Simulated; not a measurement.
```xyz
48
Lattice="12.6389 0.0000 0.0000 -6.3194 -10.9456 0.0000 0.0000 0.0000 -16.9395" Properties=species:S:1:pos:R:3 pbc="T T T"
S     7.8994   -6.3849    0.0000
W    -1.5272   -6.3777    0.0000
W     9.5118   -3.6066    0.0000
W     1.5799   -6.4028    0.0000
W     0.0001   -3.6485    0.0000
W    11.0435   -0.9031    0.0000
W     4.6871   -6.3777    0.0000
W     3.1595   -3.6485    0.0000
W     1.5798   -0.9123    0.0000
W     6.2995   -9.1704    0.0000
W     6.2870   -3.6066    0.0000
W     4.7552   -0.9031    0.0000
W    -3.1396   -9.1704    0.0000
W     7.8994   -0.9138    0.0000
W    -0.0015   -9.1204    0.0000
W     3.1613   -9.1204    0.0000
S    -3.1588   -7.2976   -1.5257
S     0.0123   -7.3067   -1.5896
S    -1.5744   -4.5575   -1.5744
S     3.1474   -7.3067   -1.5896
S     1.5799   -4.5641   -1.5722
S    -0.0030   -1.8225   -1.5722
S     6.3184   -7.2976   -1.5257
S     4.7343   -4.5575   -1.5744
S     3.1627   -1.8225   -1.5722
S    -4.7395  -10.0396   -1.5744
S     7.8992   -4.5596   -1.5257
S     6.3216   -1.8088   -1.5896
S    -1.5653  -10.0393   -1.5896
S     9.4769   -1.8088   -1.5896
S     1.5798  -10.0335   -1.5715
S     4.7250  -10.0393   -1.5896
S    -3.1588   -7.2976  -15.4137
S     0.0123   -7.3067  -15.3499
S    -1.5744   -4.5575  -15.3651
S     3.1474   -7.3067  -15.3499
S     1.5799   -4.5641  -15.3673
S    -0.0030   -1.8225  -15.3673
S     6.3184   -7.2976  -15.4137
S     4.7343   -4.5575  -15.3651
S     3.1627   -1.8225  -15.3673
S    -4.7395  -10.0396  -15.3651
S     7.8992   -4.5596  -15.4137
S     6.3216   -1.8088  -15.3499
S    -1.5653  -10.0393  -15.3499
S     9.4769   -1.8088  -15.3499
S     1.5798  -10.0335  -15.3680
S     4.7250  -10.0393  -15.3499
```

Spin-polarised.

Computed with an electronic-structure code, DFT PBE+D3(BJ), scalar-relativistic, plane waves, PAW.

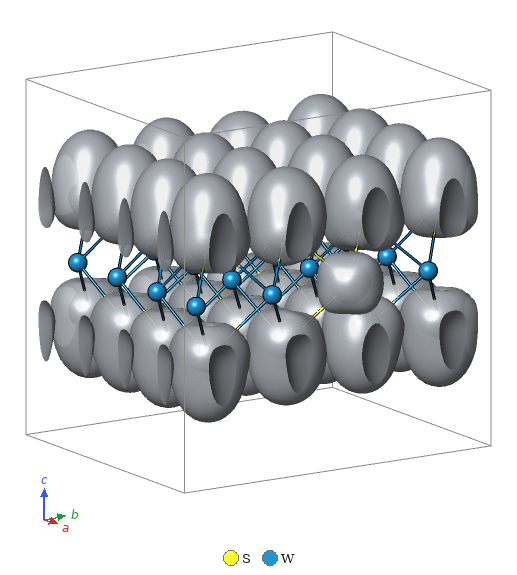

W₅S₁₁ (cell charge −1, with a compensating background) (cell with a defect). Isosurface of the electron localisation function at 0.7 (grey), seen slightly off an axis. Only the valence region is drawn (cores and ρ < 0.01 e/Å³ removed). Sticks mark near contacts.

Core electrons are frozen (PAW), and the valence fields are smoothed inside the atomic spheres.

Where are the electrons localised?

Answer. The surface consists of 33 regions wrapped around S (the valence shell of each), counted in one cell of 48 atoms. Counts are for one cell; the picture repeats the cell along the surface.

Values along some short contacts:
S–S (2.38 Å): the ELF peaks at about 0.85 in the valence shell of S, 0.7 Å from its nucleus, and drops to about 0.60 between the two atoms. W–S (2.40 Å): the ELF peaks at about 0.85 in the valence shell of S, 0.8 Å from its nucleus, and is about 0.45 at the midpoint.
